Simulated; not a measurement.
Take the following structure.

```yaml
crystal:
  lattice:
    - [4.01181, 0.00000, 0.00000]
    - [-2.00591, 3.47433, 0.00000]
    - [0.00000, 0.00000, 18.07869]
  atoms:
    - { symbol: Al, position: [0.00000, 0.00000, 0.00030] }
    - { symbol: Ga, position: [0.33333, 0.66667, 0.16646] }
    - { symbol: As, position: [0.66667, 0.33333, 0.20847] }
    - { symbol: As, position: [0.33333, 0.66667, 0.04144] }
    - { symbol: Al, position: [0.66667, 0.33333, 0.33363] }
    - { symbol: Ga, position: [0.00000, 0.00000, 0.49979] }
    - { symbol: As, position: [0.33333, 0.66667, 0.54180] }
    - { symbol: As, position: [0.00000, 0.00000, 0.37477] }
    - { symbol: Al, position: [0.33333, 0.66667, 0.66697] }
    - { symbol: Ga, position: [0.66667, 0.33333, 0.83312] }
    - { symbol: As, position: [0.00000, 0.00000, 0.87514] }
    - { symbol: As, position: [0.66667, 0.33333, 0.70810] }
```

### Give a crystallographic description of this input.

The formula is AlGaAs₂. The atoms follow space group R3m (No. 160); the Bravais lattice is rhombohedral (trigonal R). The cell comprises 3 formula units: 3 Al, 3 Ga, 6 As. The polyhedra are AlAs4 tetrahedra; they share corners. The Al atoms are each bonded to four As in a distorted tetrahedral arrangement at 2.26 to 2.43 Å. Each Ga atom is coordinated by four As in a distorted tetrahedral arrangement at 2.26 to 2.44 Å. As takes two kinds of site: 3a with three Ga and one Al in a distorted tetrahedral arrangement (2.44 Å to Ga, 2.26 Å to Al); 3a with three Al and one Ga in a distorted tetrahedral arrangement (2.43 Å to Al, 2.26 Å to Ga). The bonds build a three-dimensional framework.

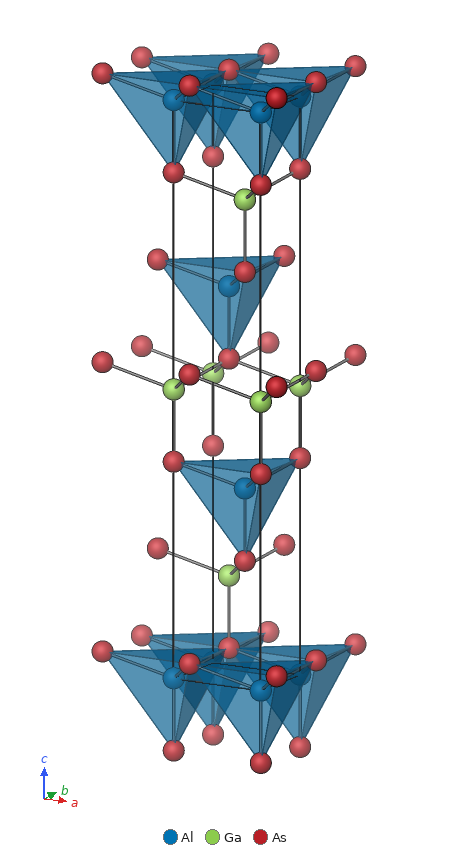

Structure drawing (polyhedral), viewed slightly off an axis. The conventional unit cell is drawn as a box. Some atoms of the next cells are drawn as well.

Starting structure: a structure listed in the Materials Project. The cell was then strained or its atoms displaced on purpose. An electronic-structure calculation with the program was run on it.

At this level of theory the run's own cell isn't at rest (compressed, at 8 GPa and force components up to 1.4 eV/Å), so its distances can differ from those at equilibrium, the more so the softer the solid.

The r2SCAN single point behind this (4 atoms in its input) took 40 s of wall time on 2 threads of Arm Neoverse V2, with a peak memory of 0.78 GiB. Launch command: `dft run input.yaml --threads 2 --pin off --max-ram 5120MiB --backend cpu --events-out ev --progress --plain --runs-dir out`. The host was shared, so the time is rough. The program was a development build.
